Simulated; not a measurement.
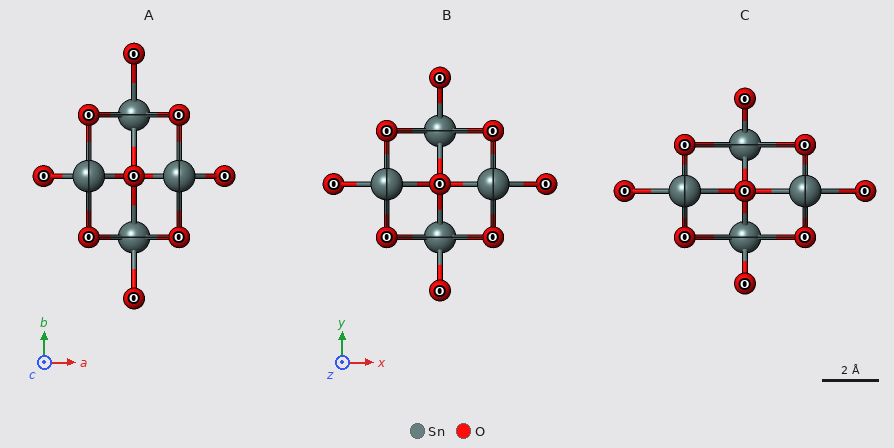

Energy scan for solid SnO (P4/nmm), in which the cell is strained along x and oppositely along y, with the atoms kept at their fractional coordinates. x, y and z are the Cartesian axes of the input. The picture is a ball-and-stick view of the cell of the calculation, seen along the c axis.

All numbers below come from DFT PBEsol, scalar-relativistic, plane waves, PAW. (plane-wave cutoff 420 eV; k-point mesh 12 × 12 × 10; occupations gaussian; smearing width 0.15 eV; no spin polarisation). Energies (free energies at the smearing named) are counted from the cell as listed in its source, which wasn't relaxed.

Q: Order these geometries by energy, lowest first.

A: Lowest first: B (the strain 0.00, 0.0 meV/atom), C (the strain 0.1312, 153.5 meV/atom), A (the strain −0.15, 212.5 meV/atom). Over the whole scan: of the computed points the lowest is at the strain 0.00, 0.0 meV/atom. The distortion takes the space group from P4/nmm to Pmmn. At the strain −0.15 the cell of the drawing goes a 3.802 → 3.232 Å, b 3.802 → 4.372 Å.

Cost: 9 of the runs behind this (PBEsol single point; inputs of 4 atoms) needed 6.5 to 9.1 s of wall time each (median 8.8 s), on 1 to 2 threads of Intel Xeon Platinum 8488C (Sapphire Rapids), where recorded. Some hosts were shared, so the times are rough. The program was a development build.
